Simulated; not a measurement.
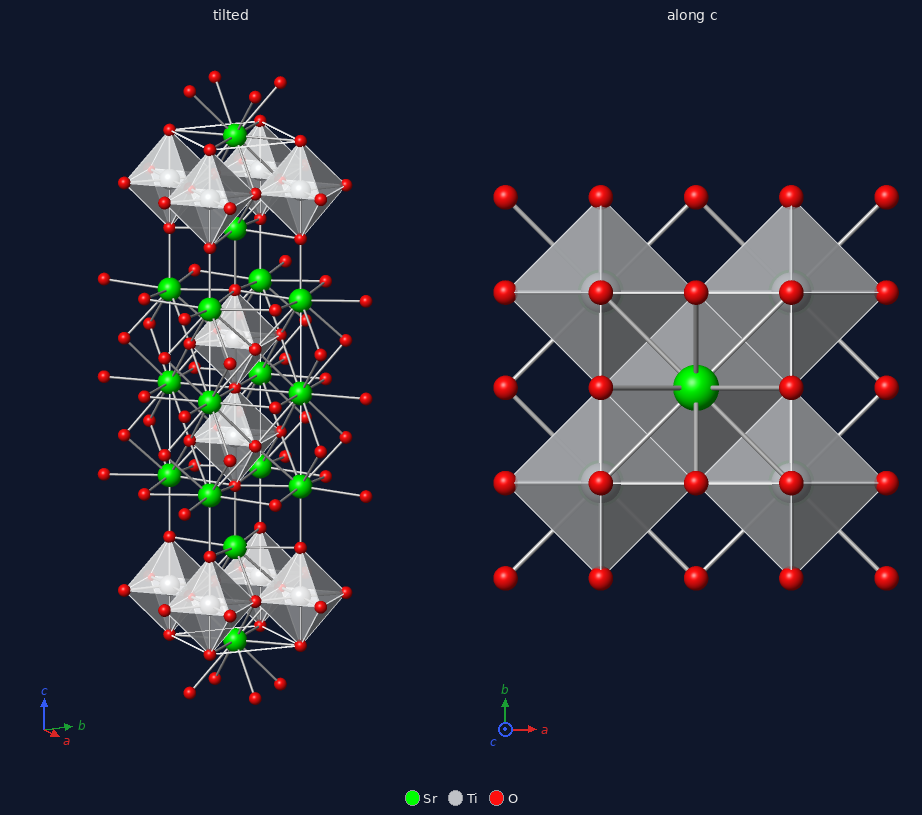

A polyhedral rendering, viewed slightly off an axis and along the c axis. The lines enclose the conventional unit cell; boundary atoms appear with their images. Some neighbours outside the box are added.

Sr$_{3}$Ti$_{2}$O$_{7}$, space group I4/mmm (No. 139), a = 3.902 Å, b = 3.902 Å, c = 20.343 Å, α = 90.00°, β = 90.00°, γ = 90.00°. It goes back to a structure listed in the Materials Project. Earlier steps of the study, as a rule a relaxation of our own, may have changed the cell and positions, so they can lie some per cent off the listed ones. The program was used for an electronic-structure calculation on it.

This one geometry was computed with an electronic-structure code (DFT, plane waves, PAW) at five levels of theory: PBE with spin-orbit coupling, PBE, HSE06, PBE0 and r2SCAN. It was relaxed beforehand with r2SCAN.

**Which level gives the highest pressure at this volume, and what does that say about its equilibrium volume?**

Highest: PBE with spin-orbit coupling (3.5 GPa) and PBE (3.5 GPa), which points to the largest equilibrium volume. Lowest, with the smallest volume: HSE06 (-1.4 GPa) and PBE0 (-1.5 GPa). Levels within 0.5 GPa of each other can't be told apart.

**How does the band gap change with the level of theory?**

PBE with spin-orbit coupling: a gap of 1.97 eV, indirect; PBE: a gap of 1.97 eV, indirect; r2SCAN: a gap of 2.35 eV, indirect; HSE06: a gap of 3.44 eV, indirect; PBE0: a gap of 4.18 eV, indirect.

**Collect the results in a table.**

| level | cutoff (eV) | k-mesh of the run's cell | gap (eV) | pressure (GPa) |
| --- | --- | --- | --- | --- |
| PBE with spin-orbit coupling | 420 | 10×10×10 | 1.97 | 3.5 |
| PBE | 420 | 10×10×10 | 1.97 | 3.5 |
| HSE06 | 420 | 6×6×6 | 3.44 | -1.4 |
| PBE0 | 420 | 6×6×6 | 4.18 | -1.5 |
| r2SCAN | 500 | 10×10×10 | 2.35 | 0.0 |

Gaps are taken on the k-mesh or band path of each run.

Cost: 5 timed runs behind this (inputs of 12 atoms) needed 8.6 s to 3.7 min of wall time each (median 25 s), on one NVIDIA H100 GPU, with 2 threads of AMD EPYC 7R13 (Zen 3). Of these: PBE band structure, 8.6 s; r2SCAN single point, 15 s; HSE06 single point, 3.5 min; PBE0 single point, 3.7 min. Each time covers all that its run computed. The hosts were shared, so the times are rough. The program was a development build.
